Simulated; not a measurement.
A series of calculations on TaN

Part 1: Relaxation

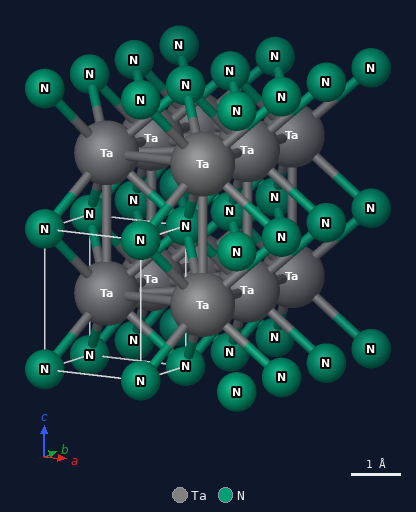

This is the input geometry for a relaxation of a crystal of TaN (set up in P-6m2). The picture is a ball-and-stick view of the cell of the calculation, repeated 2 × 3 × 2 with one cell outlined, seen slightly off an axis.

These are results of DFT PBEsol, scalar-relativistic, plane waves, PAW, not measurements.

Input file:
```yaml
crystal:
  lattice:
    - [2.9379988584, 0.0, 0.0]
    - [-1.4689994292, 2.5443816477, 0.0]
    - [0.0, 0.0, 2.883]
  atoms:
    - { symbol: Ta, position: [0.3333333333, 0.6666666667, 0.5] }
    - { symbol: "N", position: [0.0, 0.0, 0.0] }
basis:
  ecutwfc: 420
kpoints:
  mp_grid: { grid: [18, 18, 14] }
hamiltonian:
  xc: pbesol
scf:
  occupations: { method: gaussian, width: 0.1 }
output:
  forces: true
  stress: true
  eigenvalues: true
relax:
  adjacent_minimum: "off"
  f_tol: 0.005
  max_steps: 80
  cell: { stress_tol: 0.05 }
```

Command:
```bash
dft run input.yaml --threads 2 --pin off --max-ram 5120MiB --backend cpu --events-out ev --progress --plain --runs-dir out
```

What does the optimiser find from here?

No atom moves by more than 0.005 Å relative to the cell. Cell: a = b 2.938 → 2.924 Å (−0.5 %), c 2.883 → 2.871 Å (−0.4 %). Volume −1.4 %. Some distances before and after: Ta1–Ta1 2.938 → 2.924 Å, Ta1–Ta1 (another image) 2.883 → 2.871 Å, Ta1–N2 2.226 → 2.216 Å. The space group stays P-6m2 (No. 187). The energy falls by 2.3 meV per atom in 4 accepted moves (6 points after the start). All forces vanish by symmetry, so only the cell relaxes. The pressure goes from −4.87 to 0.00 GPa. The SCF was repeated twice at an unchanged geometry on a basis and grid sized afresh for the cell, which shifted the energy by 0.4 meV per atom at most.

Part 2: Relaxation

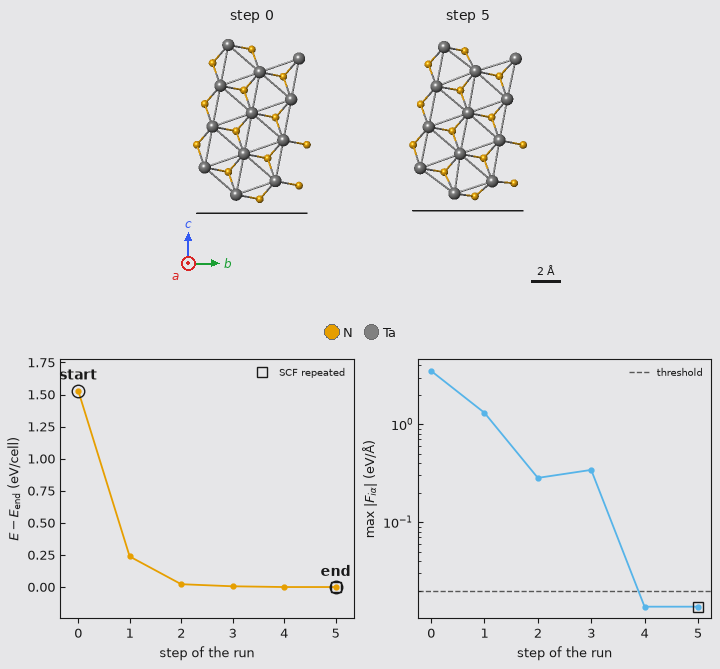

First and last geometry of a relaxation of a slab of composition TaN (cut from the P-6m2 phase), with the history of the run. Style: ball-and-stick. Shown: the 2 × 1 repeat of the cell, outlined in the plane, without the vacuum (origin shifted), along the a axis.

Case: (2 1 0) slab, atoms relaxed. The slab is the (2 1 0) face of TaN.

Method: DFT PBEsol, scalar-relativistic, plane waves, PAW.

Input file:
```yaml
crystal:
  lattice:
    - [2.8707276426, 0.0, 0.0]
    - [0.0, 7.7361478487, 0.0]
    - [0.0, 0.0, 25.8471342471]
  atoms:
    - { symbol: "N", position: [0.0, 0.3571428571, 0.2901675647] }
    - { symbol: Ta, position: [0.5, 0.1428571429, 0.3025106492] }
    - { symbol: "N", position: [0.0, 0.7142857143, 0.327196818] }
    - { symbol: Ta, position: [0.5, 0.5, 0.3395399024] }
    - { symbol: "N", position: [0.0, 0.0714285714, 0.3642260713] }
    - { symbol: Ta, position: [0.5, 0.8571428571, 0.3765691557] }
    - { symbol: "N", position: [0.0, 0.4285714286, 0.4012553246] }
    - { symbol: Ta, position: [0.5, 0.2142857143, 0.413598409] }
    - { symbol: "N", position: [0.0, 0.7857142857, 0.4382845779] }
    - { symbol: Ta, position: [0.5, 0.5714285714, 0.4506276623] }
    - { symbol: "N", position: [0.0, 0.1428571429, 0.4753138311] }
    - { symbol: Ta, position: [0.5, 0.9285714286, 0.4876569156] }
    - { symbol: "N", position: [0.0, 0.5, 0.5123430844] }
    - { symbol: Ta, position: [0.5, 0.2857142857, 0.5246861689] }
    - { symbol: "N", position: [0.0, 0.8571428571, 0.5493723377] }
    - { symbol: Ta, position: [0.5, 0.6428571429, 0.5617154221] }
    - { symbol: "N", position: [0.0, 0.2142857143, 0.586401591] }
    - { symbol: Ta, position: [0.5, 0.0, 0.5987446754] }
    - { symbol: "N", position: [0.0, 0.5714285714, 0.6234308443] }
    - { symbol: Ta, position: [0.5, 0.3571428571, 0.6357739287] }
    - { symbol: "N", position: [0.0, 0.9285714286, 0.6604600976] }
    - { symbol: Ta, position: [0.5, 0.7142857143, 0.672803182] }
    - { symbol: "N", position: [0.0, 0.2857142857, 0.6974893508] }
    - { symbol: Ta, position: [0.5, 0.0714285714, 0.7098324353] }
basis:
  ecutwfc: 420
kpoints:
  mp_grid: { grid: [12, 5, 1] }
hamiltonian:
  xc: pbesol
scf:
  occupations: { method: gaussian, width: 0.1 }
output:
  forces: true
  eigenvalues: true
  write_density: true
  write_potential: true
  elf: true
  volumetric_format: npy
relax:
  adjacent_minimum: "off"
  f_tol: 0.02
  max_steps: 60
efield:
  axis: 3
  dipole_correction: true
  ramp_width: 0.04
```

Command:
```bash
dft run input.yaml --threads 2 --pin off --max-ram 5120MiB --backend cpu --events-out ev --progress --plain --runs-dir out
```

**What do the curves and the structures tell?**

It converged. The atom that moves furthest relative to the structure's centre is N23 (0.24 Å at 62° to the normal (−c side)). By element the largest moves are N 0.24 Å, Ta 0.18 Å. The lattice vectors keep their values. Among the contacts that change: N1–Ta2 2.216 → 2.044 Å, N23–Ta24 2.216 → 2.063 Å, Ta20–Ta24 2.924 → 2.784 Å, Ta2–Ta4 2.924 → 2.796 Å. Bond angles that change, for instance: Ta2–N1–Ta4 135.2° → 144.8°, Ta2–N1–Ta2 80.7° → 89.2°, Ta20–N23–Ta24 135.2° → 143.3°. After 4 accepted moves (5 points after the start) the energy has fallen by 1.531 eV per cell of the calculation. Largest force component: 3.5 eV/Å at the start, 0.014 eV/Å at the end. 1 step only repeated the SCF at the same geometry.

Part 3: A change

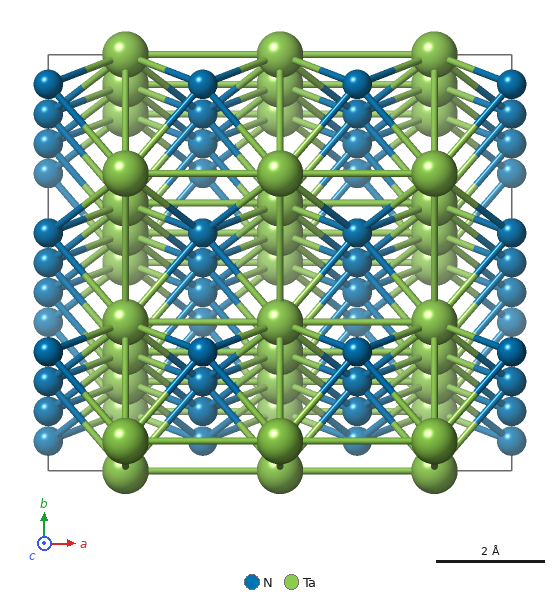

The starting point is a (2 1 0) slab of TaN as cut from the relaxed bulk. The picture is a ball-and-stick view of the 3 × 1 repeat of the cell, outlined in the plane, without the vacuum, seen along the c axis.

Level of theory: DFT PBEsol, scalar-relativistic, plane waves, PAW. Settings: plane-wave cutoff 420 eV; occupations gaussian; smearing width 0.1 eV; no spin polarisation. The k-mesh is chosen for each cell (12×5×35, 12×5×1).

The variant: The atoms of the slab are relaxed at the bulk's in-plane cell.

Input

The input is the one shown above.

> Predict the response.

The surface energy (mean of the two faces) falls from 3.94 to 3.38 J/m². The top spacing, between the Ta and N planes, goes from 0.32 to 0.28 Å (−11.3 %), the bottom one (N to Ta) from 0.32 to 0.20 Å (−38.5 %). The cell stays as it was. The largest move relative to the structure's centre is that of N23, 0.24 Å at 62° to the normal (−c side). By element the largest moves are N 0.24 Å, Ta 0.18 Å. Near-neighbour distances before and after: N–Ta 2.216 → 2.044 to 2.250 Å, Ta–Ta 2.924 → 2.784 to 2.992 Å.

Drawn alike, the variant:

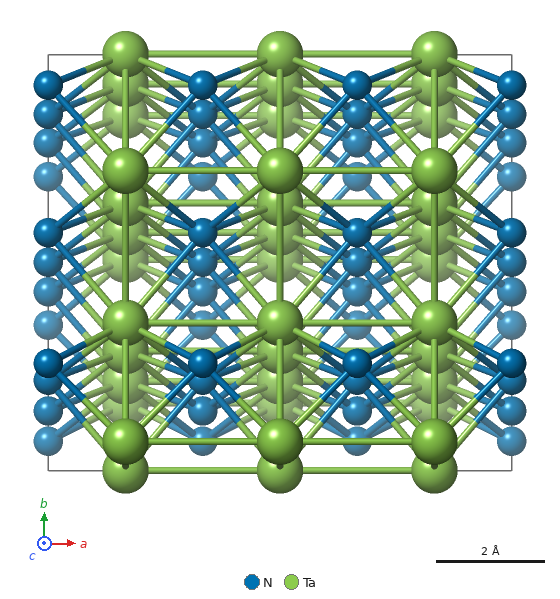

Wall time of the runs, where recorded: PBEsol single point (2 runs, 2 to 24 atoms), 1.9 s to 2.2 min each; PBEsol relaxation (24 atoms), 11 min. They ran on 2 threads of AMD EPYC 7R13 (Zen 3). The times give a sense of scale, and aren't a controlled comparison. The hosts were shared, and the program was a development build.
